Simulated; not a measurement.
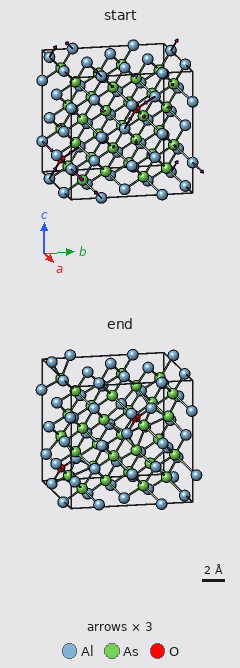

The structure of a defect cell of composition Al16As16O before (top) and after (bottom) a relaxation, at one scale. The purple arrows give the displacements, magnified 3 times.

The picture is a ball-and-stick view of the conventional cell (2 times the calculation's cell) (origin shifted), seen slightly off an axis. Lengths and directions refer to the drawn axes.

Case: O interstitial, charge +0, atoms relaxed at the host's cell.

These are results of DFT PBE, scalar-relativistic, plane waves, PAW, not measurements. Set-up: plane-wave cutoff 420 eV; k-point mesh 2 × 2 × 2; occupations gaussian; smearing width 0.01 eV; mesh shifted by (0.5, 0.5, 0.5); no spin polarisation; atoms relaxed in a fixed cell; force threshold 0.025 eV/Å; at most 45 steps.

### Summarise the run.

Over 5 accepted moves (6 points after the start) the energy falls by 2.179 eV per cell of the calculation. Largest force component: 0.68 eV/Å at the start, 0.017 eV/Å at the end. 1 step only repeated the SCF at the same geometry. The largest moves, 0.52 Å, are those of Al atoms. Largest moves by element: Al 0.52 Å, As 0.17 Å. O stays in place. The cell doesn't change. Among the contacts that change: Al–O 2.480 → 1.964 Å, Al–As 2.480 → 2.861 Å, Al–As 2.480 → 2.459 Å, Al–As 2.480 → 2.486 Å. Bond angles that change, for instance: Al–As–Al 109.5° → 80.3°, As–Al–As 109.5° → 94.9°, As–Al–As 109.5° → 119.3°.

A run of the PBE relaxation behind this (33 atoms in its input) took 48 s of wall time on 4 threads of Intel Xeon Platinum 8488C (Sapphire Rapids), with a peak memory of 1.7 GiB. Command: `dft run input.yaml --threads 4 --pin off --max-ram 6144MiB --backend cpu --events-out ev --progress --plain --runs-dir out`. The machine was shared with other jobs. The program was a development build.
